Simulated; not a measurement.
Consider Zr₂Se₃S₃.

Space group Pm. The cell comes from a database of computed structures, not from a measurement.

```yaml
crystal:
  lattice:
    - [5.42199, 0.00000, 0.00000]
    - [0.00000, 3.73122, 0.00000]
    - [-1.03984, 0.00000, 9.55185]
  atoms:
    - { symbol: Zr, position: [0.72257, 0.50000, 0.34428] }
    - { symbol: Zr, position: [0.27948, 0.00000, 0.65832] }
    - { symbol: Se, position: [0.47781, 0.00000, 0.16818] }
    - { symbol: Se, position: [0.24111, 0.50000, 0.44597] }
    - { symbol: Se, position: [0.76098, 0.00000, 0.55714] }
    - { symbol: S, position: [0.12198, 0.50000, 0.82173] }
    - { symbol: S, position: [0.89157, 0.00000, 0.18708] }
    - { symbol: S, position: [0.50450, 0.50000, 0.81729] }
```

Level of theory: DFT PBE, scalar-relativistic, plane waves, PAW.

### Which states lie at the band edges, or at the Fermi level if it is a metal?

It is gapped, with a Kohn–Sham gap of 0.57 eV on the k-point mesh.
The top of the valence band: Se 4p (70 %), Zr 4d (20 %) and S 3p (15 %) by Löwdin projection on a minimal orbital set; in space Se about 75 %, Zr about 15 % and S about 15 %.
The bottom of the conduction band: Zr 4d (55 %), S 3p (20 %) and Se 4p (15 %) by Löwdin projection on a minimal orbital set; in space Zr about 35 %, S about 35 % and Se about 30 %. The two measures disagree here: the projection uses a minimal set of atomic orbitals, while the spatial cells share out diffuse density by volume.

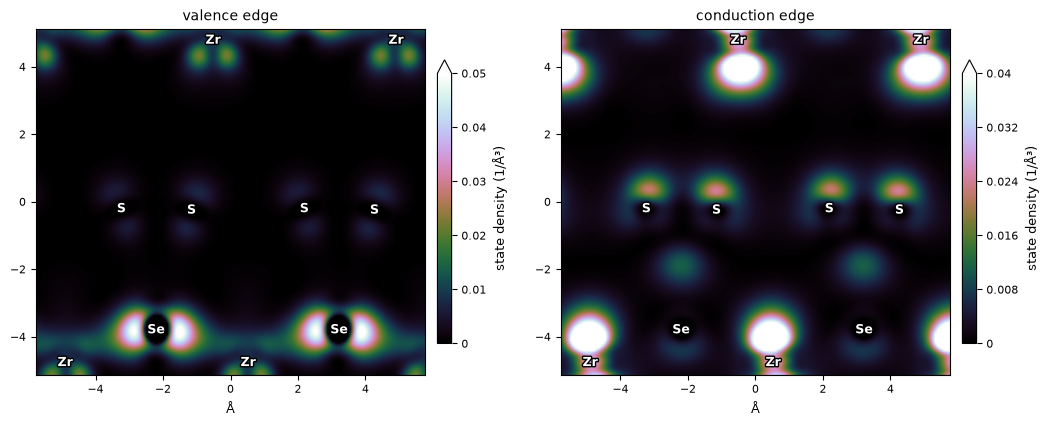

Computed densities of these states (windows −0.6 to 0.0 eV and +0.6 to +1.2 eV about the valence-band maximum) on the (010) plane of the conventional cell.

In a PAW calculation such maps are meaningful between the atoms, not at the nuclei.

Run times: of two timed runs behind this (inputs of 8 atoms), the shorter took 30 s of wall time and the longer 67 s, on 2 threads of Arm Neoverse V2. Launch command: `dft run input.yaml --threads 2 --pin off --max-ram 4096MiB --backend cpu --events-out ev --progress --plain --runs-dir out`. The hosts were shared with other jobs. The program was a development build.
